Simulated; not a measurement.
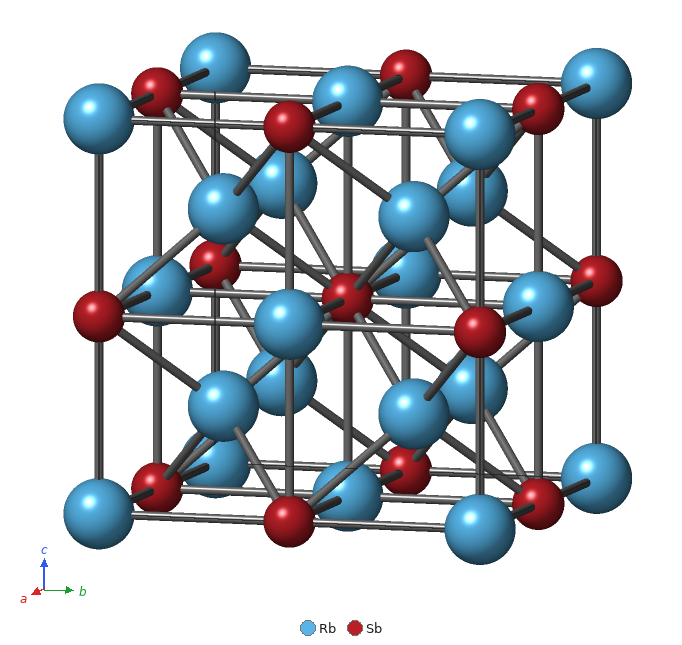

We look at a ball-and-stick model of the crystal slightly off an axis. The wireframe shows the conventional unit cell.

The cell is given by a = 8.86 Å, b = 8.86 Å, c = 8.86 Å, α = 90.00°, β = 90.00°, γ = 90.00°.

The composition is Rb₃Sb.

> What lattice type does the structure have?

Face-centred cubic.

> What space-group symmetry does the structure have?

Fm-3m (No. 225), with Rb on 4a, Rb on 8c and Sb on 4b.

> Which textbook structure type do you recognise?

D0₃ (BiF₃ or Fe₃Al type).

> What are the neighbours of Sb?

14 Rb at about 3.8 to 4.4 Å.

> How do the bonded atoms link up through the crystal?

The bonds build a three-dimensional framework.

The cell started as a structure listed in the Materials Project. Earlier steps of the study may have refined or changed the cell and positions. A calculation with the program used it as input.

Run time: the LDA single point behind this (4 atoms in its input) took 3.6 s of wall time on one thread (processor not recorded). The program was a development build.
